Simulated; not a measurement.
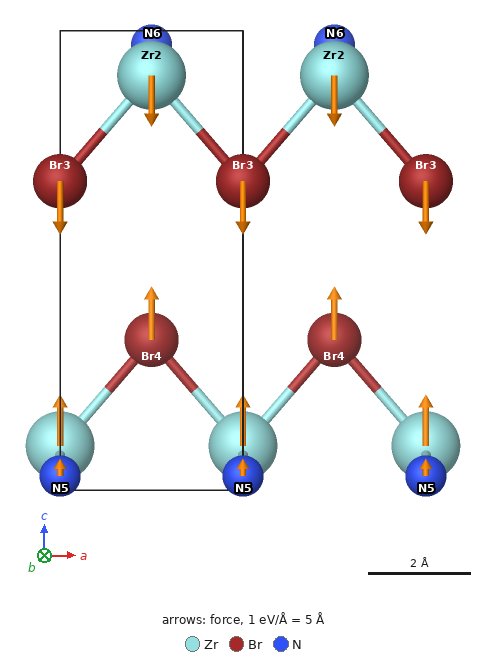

Starting geometry of solid ZrBrN (built on the database structure type) with the computed forces as orange arrows. The picture is a ball-and-stick view of the cell of the calculation, repeated 2 × 1 × 1 with one cell outlined, seen along the b axis.

All numbers below come from DFT, r2SCAN+rVV10, plane waves, PAW.

Input file:
```yaml
crystal:
  lattice:
    - [3.5874377805, 0.0, 0.0]
    - [0.0, 4.1011109649, 0.0]
    - [0.0, 0.0, 9.0173532592]
  atoms:
    - { symbol: Zr, position: [0.0, 0.5, 0.097046279] }
    - { symbol: Zr, position: [0.5, 0.0, 0.902953721] }
    - { symbol: Br, position: [0.0, 0.0, 0.6725869073] }
    - { symbol: Br, position: [0.5, 0.5, 0.3274130927] }
    - { symbol: "N", position: [0.0, 0.0, 0.031279061] }
    - { symbol: "N", position: [0.5, 0.5, 0.968720939] }
kpoints:
  mp_grid: { grid: [6, 6, 4] }
hamiltonian:
  xc: r2scan
  dispersion: rvv10
scf:
  occupations: { method: fermi_dirac, width: 0.03 }
relax:
  f_tol: 0.01
  cell: {}
  max_steps: 120
```

Run as
```bash
dft run input.yaml --threads 2 --pin off --max-ram 2211MiB --backend cpu --events-out ev --progress --plain --runs-dir out
```

Is this structure relaxed? If not, where do the atoms go?

Answer. It isn't relaxed: the largest force vector, on Br atoms, is 0.21 eV/Å. The atoms end up moving mostly along the starting forces (cosine between the two patterns 0.89). Over 5 accepted moves (6 points after the start) the energy falls by 4.3 meV per atom. The largest force component goes from 0.21 to 0.0018 eV/Å. Pressure: 1.32 GPa at the start and 0.00 GPa at the end. At 1 point the geometry stayed and the basis and grid were re-selected for the new cell (energy shift of 0.2 meV per atom at most each time). The largest moves relative to the cell, 0.12 Å, are those of Br3 and Br4. Br4 goes along +c. Largest moves by element: Br 0.12 Å, Zr 0.04 Å, N 0.01 Å. The drawn cell changes as follows: a 3.587 → 3.612 Å (+0.7 %), b 4.101 → 4.102 Å (0.0 %), c 9.017 → 8.703 Å (−3.5 %); the volume changes by −2.8 %. Among the contacts that change: Zr1–Zr2 3.238 → 3.256 Å, Zr1–Br4 2.745 → 2.759 Å, Zr1–N6 2.135 → 2.148 Å, Zr1–N5 2.135 → 2.139 Å. The space group stays Pmmn (No. 59).

The r2SCAN+rVV10 relaxation behind this (6 atoms in its input) took 4.1 min (wall time) on 2 threads of Intel Xeon at 2.5 GHz (Skylake/Cascade Lake), with a peak memory of 0.92 GiB. The host was shared, so the time is rough. The program was a development build.
